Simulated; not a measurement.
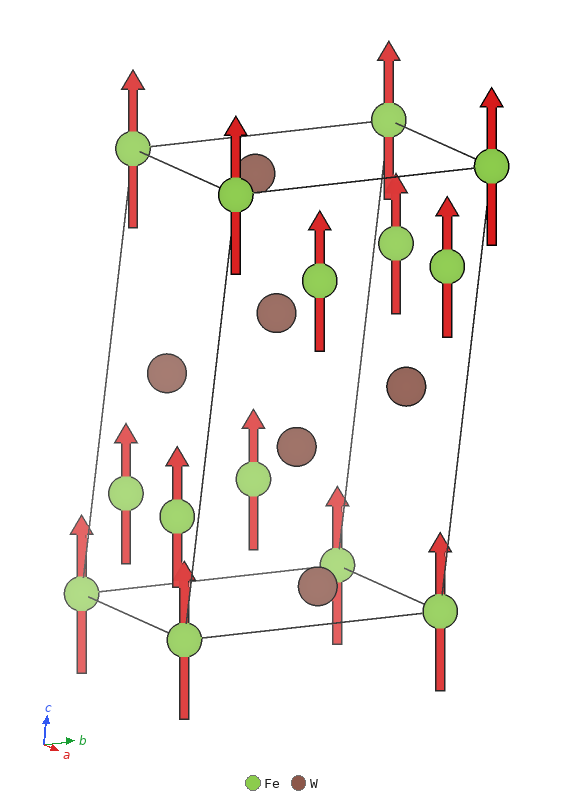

Structure drawing (spheres-only), viewed slightly off an axis. The parallelepiped is the cell (the run's own, in a reduced setting). Arrows are the site magnetic moments above 0.25 μB; longer means larger, and red and blue are up and down (without spin-orbit coupling the axis itself is arbitrary).

This is the state reached for Fe7W6. Level of theory and settings: unnamed code, DFT PBE, scalar-relativistic, plane waves, PAW, a 420 eV plane-wave basis, k-points about 0.13 Å⁻¹ apart, Gaussian smearing of 0.1 eV, collinear spins.

Question: Describe the spin arrangement.

Answer: Ferromagnetic (within this cell). Site moments: 7 Fe +1.1 to +1.6 μB. The net spin moment of the whole cell is 7.8 μB, including what lies between the atoms and on sites without an arrow.

The cell started as a structure listed in the Materials Project. The picture shows the end point of a geometry optimisation with DFT PBE, scalar-relativistic, plane waves, PAW.

Timing: the PBE cell relaxation behind this (13 atoms in its input) took 22 min (wall time) on 4 threads of Arm Neoverse V1, with a peak memory of 4.9 GiB. The host was shared, and the program was a development build.
